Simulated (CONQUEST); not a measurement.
**Run report: Ge, density-of-states run**

System: Ge (P1, 8 atoms in the cell).
Method: Kohn-Sham DFT of a periodic cell, PBE, PseudoDojo NC PBE, no spin polarisation (CONQUEST 1.3).

The structure derives from a Materials Project entry. It belongs to a series of runs on one base structure; here: atoms moved at random by about 0.02 A.

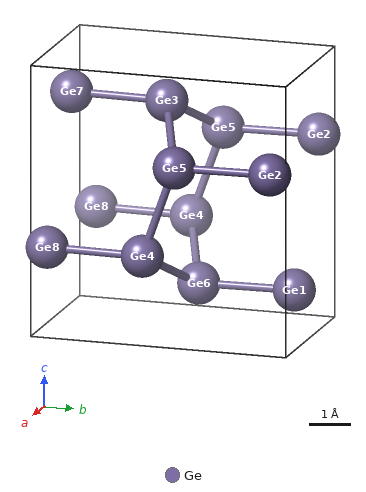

Figure 1. The input geometry (ball-and-stick view of the cell of the calculation, seen slightly off an axis; atoms are numbered from 1 in the order of the input). Near neighbours in the crystal (not all of them lie inside the picture): Ge has 4 Ge at 2.43 to 2.47 Å.

**Key numbers**

| quantity | value |
| --- | --- |
| outcome | converged |
| space group (tolerance 0.01 Å) | P1 (1) |
| electrons treated | 112 |
| free energy | −19438.6454 eV |
| Fermi energy of the self-consistent step | −4.394 eV |
| gap on the k-point mesh | 0.16 eV |
| hardware | 1 thread of Intel Xeon (Sapphire Rapids), 16 GiB of memory available, shared host |
| wall time | 39 s |
| peak memory | 0.61 GiB |

**Remarks**

Points of doubt noted for this run: small atomic basis.

**Input file**
```
IO.Title Ge
IO.Coordinates coords.dat
IO.FractionalAtomicCoords T
IO.Iprint 2
IO.Iprint_init 1
General.NumberOfSpecies 1
General.PseudopotentialType hamann
AtomMove.TypeOfRun static
AtomMove.FullStress T
Grid.GridCutoff 80
DM.SolutionMethod diagon
Diag.MPMesh T
Diag.GammaCentred T
Diag.MPMeshX 6
Diag.MPMeshY 4
Diag.MPMeshZ 4
Diag.kT 0.00367493
minE.SCTolerance 1e-6
SC.MaxIters 100
IO.AtomChargeOutput T
IO.writeDOS T
IO.write_proj_DOS T
%block ChemicalSpeciesLabel
1 72.610 Ge
%endblock
```

Launch command:
```bash
Conquest, then PostProcessCQ with the Process lines added to Conquest_input
```

**The program's output**
```
Simulation cell dimensions:     7.5543 a0 x    12.4710 a0 x    13.0845 a0

      Atomic coordinates (a0)
         Atom         X         Y         Z  Species
            1    3.7611   11.6886    2.2243        1
            2    7.5383   11.6886    8.7665        1
            3    3.7623    5.4573   10.8662        1
            4    7.5394    5.4573    4.3240        1
            5    0.0227    7.0298    8.7240        1
            6    3.7998    7.0298    2.1818        1
            7    3.7614    0.8056   10.9156        1
            8    7.5386    0.8056    4.3733        1

         Monkhorst-Pack mesh:   6 x   4 x   4 gamma-centred
        This calculation includes non-local pseudopotentials,
         with a maximum core radius of      7.09479220

    Job title: Ge
    Job to be run: static calculation

    Ground state search:
      Support functions represented with PAO basis
      1:1 PAO to SF mapping
      Non-spin-polarised electrons
      Solving for the K matrix using diagonalisation
      Using Fermi-Dirac smearing

    Integration grid size:     32 x   60 x   60

    Integration grid spacing:  0.236 a0 x 0.208 a0 x 0.218 a0

    Number of species:  1
    --------------------------------------------------------
    |   #  mass (au)  Charge (e)  SF Rad (a0)  NSF  Label  |
    --------------------------------------------------------
    |   1     72.610      14.000        7.554   14  Ge     |
    --------------------------------------------------------
          SCF tolerance:                 0.00000100
          SCF iterations:               100

    The functional used will be GGA PBE96

           radial cut-off to be used is taken to be max PAO cut-off radius for this species:    7.094792

           greatest ang. mom. for making density from PAOs:  2
    Minimum blocs/proc is     1800. Maximum blocs/proc is     1800
    set_atom_dens: In set_atomic_density, electrons :     112.000000000000
 matrix_size & matrix_size_padH =          112         112

    Screened ion int: energy:    -560.780827293084 Ha

    new_SC_potl: Starting.  Tolerance:  0.10000E-05

    PulayMixSC: Starting Pulay mixing, A_up =  0.500 A_dn =  0.500
    PulayMixSC: Spin non-polarised calculation.
          Harris-Foulkes Energy            :      -714.378056586239495 Ha
          GroundState Energy (E-(1/2)TS)   :      -714.378293625083415 Ha
          Free Energy (E-TS)               :      -714.378530663927222 Ha
          DFT Total Energy                 :      -714.349317479352067 Ha
          Total number of electrons        :       111.999999999997982
    PulayMixSC: Pulay iteration     1 residual:              0.10380E-02
          Harris-Foulkes Energy            :      -714.359121023088392 Ha
          GroundState Energy (E-(1/2)TS)   :      -714.359339592474839 Ha
          Free Energy (E-TS)               :      -714.359558161861287 Ha
          DFT Total Energy                 :      -714.355719162565492 Ha
          Total number of electrons        :       112.000052459860669
    PulayMixSC: Pulay iteration     2 residual:              0.43675E-03
          Harris-Foulkes Energy            :      -714.356610365711390 Ha
          GroundState Energy (E-(1/2)TS)   :      -714.356823185800408 Ha
          Free Energy (E-TS)               :      -714.357036005889427 Ha
          DFT Total Energy                 :      -714.356610959688510 Ha
          Total number of electrons        :       112.000092902502715
    PulayMixSC: Pulay iteration     3 residual:              0.76482E-04
          Harris-Foulkes Energy            :      -714.356615304994648 Ha
          GroundState Energy (E-(1/2)TS)   :      -714.356828455212167 Ha
          Free Energy (E-TS)               :      -714.357041605429686 Ha
          DFT Total Energy                 :      -714.356613692392216 Ha
          Total number of electrons        :       112.000098253641653
    PulayMixSC: Pulay iteration     4 residual:              0.41658E-05
          Harris-Foulkes Energy            :      -714.356614973534306 Ha
          GroundState Energy (E-(1/2)TS)   :      -714.356828050776130 Ha
          Free Energy (E-TS)               :      -714.357041128017954 Ha
          DFT Total Energy                 :      -714.356614843625721 Ha
          Total number of electrons        :       112.000097952999369
    PulayMixSC: Pulay iteration     5 residual:              0.12555E-05
          Harris-Foulkes Energy            :      -714.356615051267113 Ha
          GroundState Energy (E-(1/2)TS)   :      -714.356828089894293 Ha
          Free Energy (E-TS)               :      -714.357041128521473 Ha
          DFT Total Energy                 :      -714.356614950935523 Ha
          Total number of electrons        :       112.000098159308280
    PulayMixSC: Pulay iteration     6 residual:              0.62967E-06
    PulayMixSC: Reached SCF tolerance of  0.62967E-06 after      6 iterations
      | Number of electrons      =       112.000098
      |* band energy as 2Tr[K.H] =       -99.384759066211501 Ha
      |  screened ion-ion energy =      -560.780827293083803 Ha
      |  Ha correction           =         3.984668408995534 Ha
      |  XC correction           =       -58.175712948165931 Ha
      | GS Energy as E-(1/2)TS   =      -714.356828089894293 Ha
      | Free Energy as E-TS      =      -714.357041128521473 Ha
      |* Harris-Foulkes energy   =      -714.356615051267113 Ha
      |* DFT total energy        =      -714.356614950935523 Ha
      |  estimated accuracy      =        -0.000000100331590 Ha
    get_E_and_F: Change in energy during last step of electronic optimisation: -0.77733E-07

    BIBLIOGRAPHY: Please consider citing the following references in the conquest.bib file

    CONQUEST:         Bowler2002pt, Miyazaki2004, Nakata2020
    Basis:            Bowler2019
    DM:               Bowler:2006xr
    Pseudopotentials: Hamann2013, Bowler2019
    XC functional:    Perdew1996
```

**File coords.dat**
```
    7.5543424030     0.0000000000     0.0000000000
    0.0000000000    12.4710169184     0.0000000000
    0.0000000000     0.0000000000    13.0845048603
8
  0.4978720000   0.9372610000   0.1699940000 1 T T T
  0.9978720000   0.9372610000   0.6699940000 1 T T T
  0.4980260000   0.4375960000   0.8304660000 1 T T T
  0.9980260000   0.4375960000   0.3304660000 1 T T T
  0.0030015000   0.5636910000   0.6667455000 1 T T T
  0.5030015000   0.5636910000   0.1667455000 1 T T T
  0.4979150000   0.0645940000   0.8342360000 1 T T T
  0.9979150000   0.0645940000   0.3342360000 1 T T T
```

**File PostProcessCQ.log**
```
CONQUEST charge density conversion and STM image simulation

D. R. Bowler (UCL) and A. Nakata (NIMS)

  Creating projected density of states (pDOS); also generating DOS

  Calculating density of states (DOS)
    Reading k-points from eigenvalues file, not setting from input file
    Fermi level:     -0.16149 Ha   (=    -4.394 eV)
  Reading bands between   -0.100E+13Ha and    0.100E+13Ha
  Bands     1 to   112 were written out by CONQUEST
  DOS lower limit set by user:     -0.61150 Ha
  DOS upper limit set by user:      0.18850 Ha
  Sigma set by user:     0.005000 Ha
  Dividing DOS into   401 bins of width     0.002100 Ha
 iDOS_low is    40.010416706702458
  DOS between      -0.632 Ha and Ef integrates to       31.963 electrons
  DOS between      -0.632 Ha and       0.208 Ha integrates to       69.948 electrons

  Calculating projected density of states (DOS)
    Resolving in l
    Producing pDOS for all atoms in cell
  Opening block file: hilbert_make_blk.dat
  Original run on        1 processors
  Results of integrating pDOS between      -0.632 and       0.208 Ha (electrons per atom).
       Atom       Total        l=0        l=1        l=2
          1       3.995      1.493      2.385      0.117
          2       3.995      1.493      2.385      0.117
          3       3.996      1.491      2.387      0.118
          4       3.996      1.491      2.387      0.118
          5       3.995      1.492      2.386      0.117
          6       3.995      1.492      2.386      0.117
          7       3.996      1.492      2.386      0.117
          8       3.996      1.492      2.386      0.117
  Integrated pDOS:      31.963 electrons
```

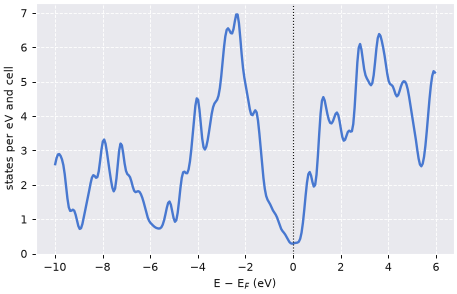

Figure 2. Density of states from the levels on the mesh of the run, whose fine structure reflects that mesh, with energies from the Fermi level of the run. At the top of the window the curve may fall because the computed bands end.
